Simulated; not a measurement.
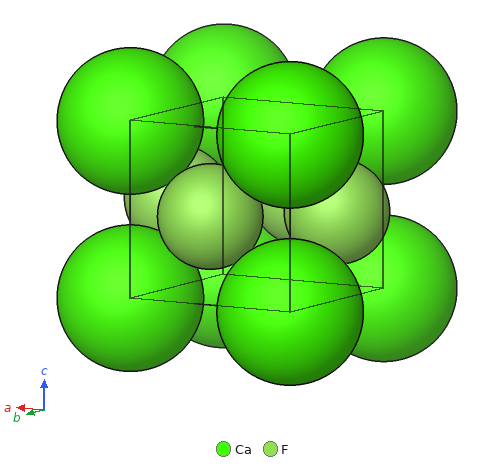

Space-filling representation of a periodic structure, projected from a general direction. Thin lines show the conventional unit cell, with boundary atoms drawn in all their periodic places. Cell: a = 3.528 Å, b = 3.528 Å, c = 3.414 Å, α = 90.00°, β = 90.00°, γ = 90.00°.

- The solid is CaF₂.
- Its lattice is primitive tetragonal, its space group P4/mmm (No. 123).
- Content of the cell: 1 Ca, 2 F (Z = 1).
- About every Ca there are eight F in a distorted cubic arrangement at about 2.5 Å. The neighbours of F are four Ca in a square planar arrangement at about 2.5 Å.

Origin of the cell: a structure listed in the Materials Project. The cell was then strained or its atoms displaced on purpose. It went into a calculation with the program.

At this level of theory the cell isn't at rest (stretched, at -9 GPa), so its distances can differ from those at equilibrium, the more so the softer the solid.

Time and hardware: a run of the LDA single point behind this (3 atoms in its input) took 6 s (wall time) on one thread of Intel Xeon at 2.5 GHz (Skylake/Cascade Lake), with a peak memory of 0.33 GiB. The host was shared with other jobs. The program was a development build.
